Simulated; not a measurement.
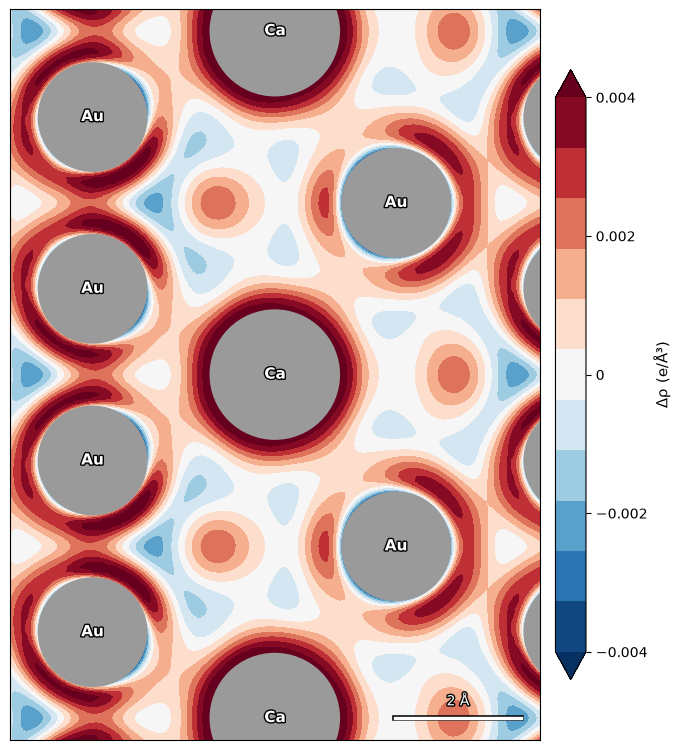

CaAu5: difference of two self-consistent densities at the same geometry, ρ(LDA) − ρ(PBE), on the (101) plane of the conventional cell. Grey discs cover the cores, where the PAW densities can't be compared. Cores are masked to 1.0 Å (Ca) and 0.9 Å (Au).

Space group F-43m. Spin-orbit coupling, left out here, splits and shifts the levels of such heavy elements, by tenths of an eV up to several eV.

Both runs: unnamed code, scalar-relativistic, plane waves and PAW, same cutoff, k-points and PAW files (made with PBE).

What differs between the two levels of theory?

Answer. Against PBE, and outside the masked cores, the largest gain, 0.005 e/Å³, lies 1.0 Å from a gold nucleus, and the largest loss lies at the edge of the masked core of Au.
- Bader charges are Ca +1.44 and Au −0.29 e with PBE and Ca +1.42 and Au −0.28 e with LDA. Among metals such charges hang on how the charge between the atoms is shared out.
- At this volume the pressure is 5 GPa with PBE and −5 GPa with LDA.

Of two timed runs behind this (inputs of 6 atoms), the shorter took 36 s of wall time and the longer 39 s, on 2 threads of Arm Neoverse N1. The hosts were shared with other jobs. The program was a development build.
